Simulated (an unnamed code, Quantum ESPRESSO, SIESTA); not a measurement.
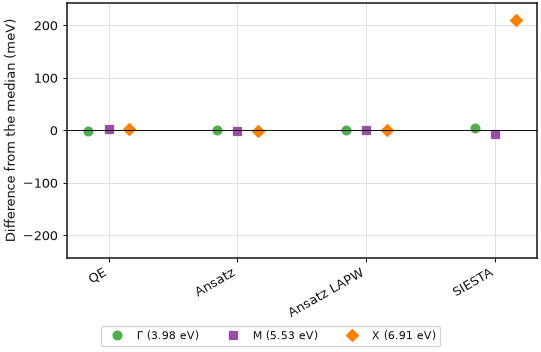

Lowest conduction level at each named k point, counted from the valence-band top at M, for CsCl-type NaCl, space group Pm-3m (No. 221), 2 atoms in the cell; cubic a = 3.502 Å. Four runs by three programs used PBE (no spin polarisation, no spin-orbit coupling) on the same cell and 8×8×8 k mesh. The plot shows each result less the median of the plane-wave and all-electron runs, which the legend gives.

Question: What spread should one expect between these programs?

Answer: The plane-wave and all-electron programs (unnamed code, Quantum ESPRESSO and unnamed-code LAPW) agree within 4 meV at these points. SIESTA departs by up to +211 meV (at X).

```
         program          kind  valence electrons  Γ (eV)  M (eV)  X (eV)
Quantum ESPRESSO   plane waves                 16   3.978   5.532   6.914
         unnamed   plane waves                 16   3.979   5.529   6.911
    unnamed LAPW  all-electron                  –   3.979   5.530   6.912
          SIESTA   local basis                 16   3.984   5.524   7.123
```

Settings. SSSP 1.3 efficiency PBE, 748 eV cutoff, Fermi-Dirac smearing of 0.05 eV (Quantum ESPRESSO 7.5). Unnamed-code PAW, 420 eV cutoff, Fermi-Dirac smearing of 0.05 eV (unnamed code). all-electron LAPW, Fermi-Dirac smearing of 0.05 eV (unnamed code). PseudoDojo 0.4 standard (PBE files), Fermi-Dirac smearing of 0.05 eV (SIESTA).

LDA, GGA and most meta-GGA functionals understate gaps. The usual form of NaCl is rocksalt. SIESTA: the basis of atomic orbitals isn't converged, which shifts gaps and empty levels.

Wall-clock times with 2 atoms in the input: PBE single point in the unnamed code (2 runs), 0.97 to 4 s each. They ran on one thread of various Arm Neoverse and Intel Xeon processors. Each time covers all that its run computed. The hosts were shared, so the times are rough. The unnamed code was a development build.
